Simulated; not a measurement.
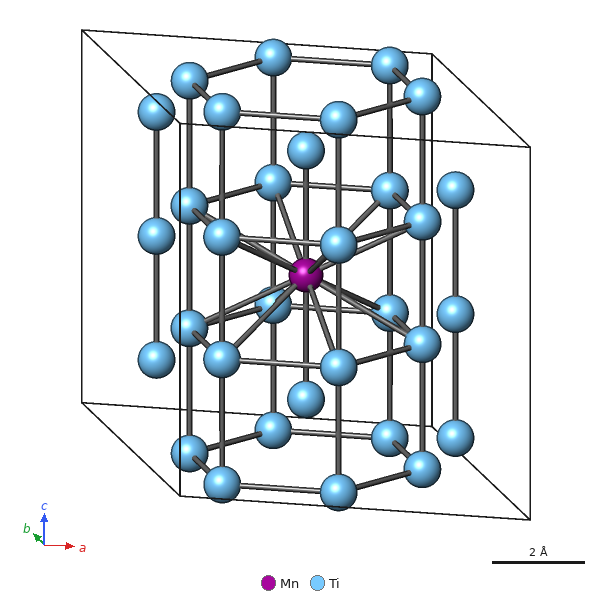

Ball-and-stick drawing of the structure, looking slightly off an axis. One supercell is framed, with atoms on its boundary repeated. The host is Ti, in a cell of 27 sites, and the cell is neutral.

**Name the defect and give its surroundings.**

Manganese on a titanium site (a substitutional impurity). It is bonded to 14 Ti at about 2.8 to 3.0 Å. Some metal-metal contacts may not be counted.

Theory: DFT PBE, scalar-relativistic, plane waves, PAW. Numerical settings: an energy cutoff of 420 eV, Brillouin-zone sampling on a 4×4×3 mesh, Gaussian smearing of 0.1 eV, collinear spins.

**Does a spin moment come with the defect?**

Yes, a net moment of 3.2 μB per cell in this solution.

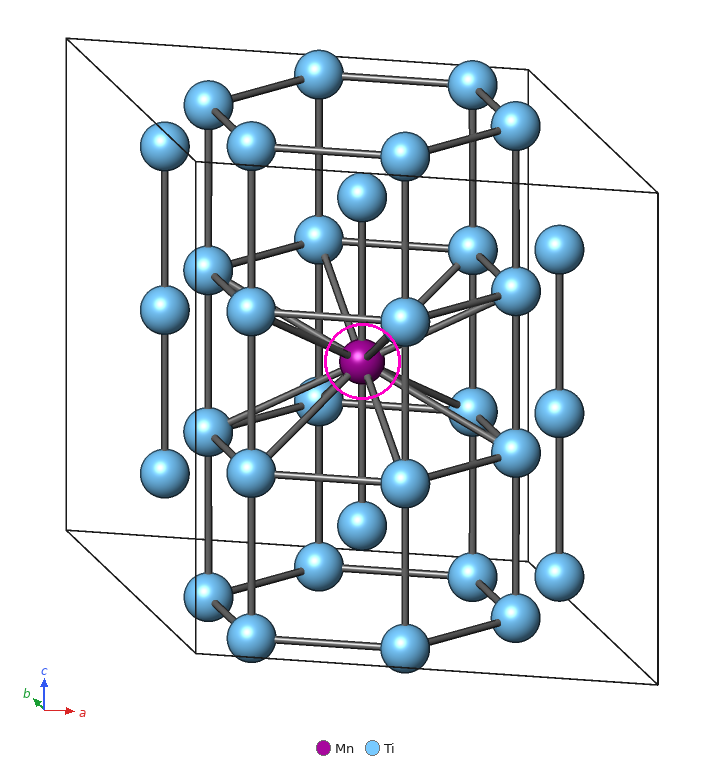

The same cell with a ring at the defect's site.

The atoms were relaxed in the host's cell with DFT PBE, scalar-relativistic, plane waves, PAW.

Run time: the PBE relaxation behind this (27 atoms in its input) took 3.1 min (wall time) on 4 threads of virtual AMD Turin (Zen 5), with a peak memory of 2.8 GiB. The machine was shared, so the time is rough. The program was a development build.
